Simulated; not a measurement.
**Run report: YZr7O16 (charge −1), geometry relaxation (part 3 of 3)**

Continued. System: YZr7O16 (defect cell, 24 atoms in the cell, total charge −1). Method: DFT, PBE, plane waves, PAW, no spin polarisation; cutoff 420 eV, 2×2×2 k-mesh, Methfessel–Paxton smearing of 2 eV. The structure derives from a Materials Project entry. Some settings of this run were made unusual or wrong on purpose.

Geometry of the input (Å; fractional positions):
```
-5.1158  -5.1158  0.0000
-5.1158  0.0000  -5.1158
0.0000  -5.1158  -5.1158
Y  0.5012  0.4901  0.0035
Zr 1.0018  0.4955  0.0003
Zr 0.4986  0.9988  -0.0001
Zr 0.9978  0.9949  0.0041
Zr 0.5027  0.4994  0.4993
Zr 1.0016  0.4958  0.5031
Zr 0.4987  0.9988  0.5032
Zr 1.0000  0.9973  0.5016
O  0.3878  0.3799  0.3896
O  0.8454  0.3571  0.3978
O  0.3597  0.8422  0.4000
O  0.8964  0.8960  0.3468
O  0.3847  0.3851  0.8426
O  0.8839  0.3339  0.8930
O  0.3463  0.8821  0.8860
O  0.8983  0.8945  0.8612
O  0.1460  0.1420  0.1279
O  0.5941  0.1036  0.1507
O  0.1030  0.5941  0.1507
O  0.6499  0.6432  0.1011
O  0.1451  0.1433  0.5839
O  0.6263  0.0805  0.6473
O  0.0822  0.6240  0.6467
O  0.6486  0.6459  0.6065
```

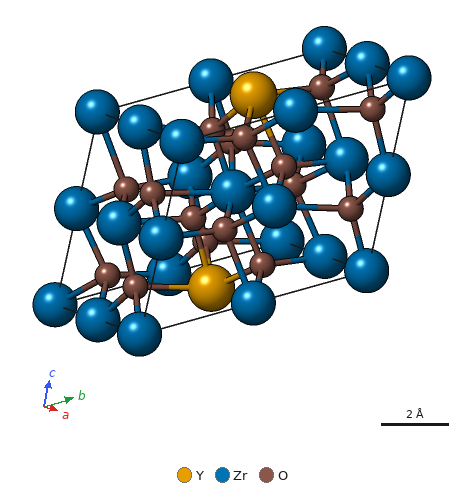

**Figure 1.** The geometry at step 4 of the log (ball-and-stick view of the cell of the calculation, seen slightly off an axis).

What went wrong

The input was spoiled on purpose: a smearing of electronvolts (`scf.occupations`). So wide a smearing fills empty bands and washes out gaps and moments. The program still converged; that alone doesn't make its numbers results for the intended system. The cell is charged and computed with a neutralising background, so its energy and pressure depend on the cell and aren't those of a real crystal.

Time and hardware: the run behind this (24 atoms in its input) took 19 s of wall time on 4 threads of Intel Xeon Platinum 8259CL (Skylake/Cascade Lake), with a peak memory of 1.2 GiB. Command: `dft run input.yaml --threads 4 --pin off --max-ram 10240MiB --backend cpu --events-out ev --progress --plain --runs-dir out`. The host was shared, and the program was a development build.
